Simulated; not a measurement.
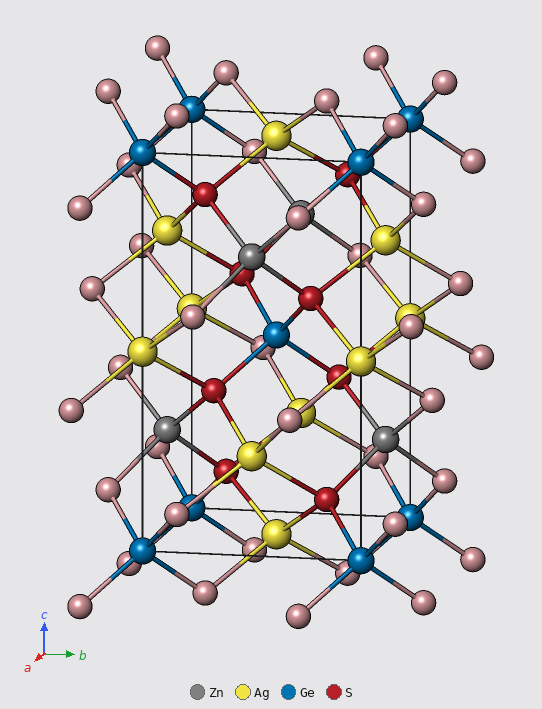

Crystal structure, ball-and-stick style, seen slightly off an axis. The conventional unit cell is outlined; an atom on or near a face, edge or corner is repeated at each equivalent position. Outside the box, the atoms bonded to those within are drawn, in fainter colours.

The composition is ZnAg2GeS4.

Question: What is the coordination of Ge?

Answer: Four S in a tetrahedral arrangement.

Question: Which atoms are bonded to S?

Answer: Each S has two Ag, one Zn and one Ge in a distorted tetrahedral arrangement.

Question: What is the topology of the bonding, in broad terms?

Answer: The bonds build a three-dimensional framework.

The cell started as a structure listed in the Materials Project. Earlier steps of the study may have refined or changed the cell and positions. It went into a calculation with the program.

Time and hardware: the PBE single point behind this (16 atoms in its input) took 11 s of wall time on 4 threads (processor not recorded). The program was a development build.
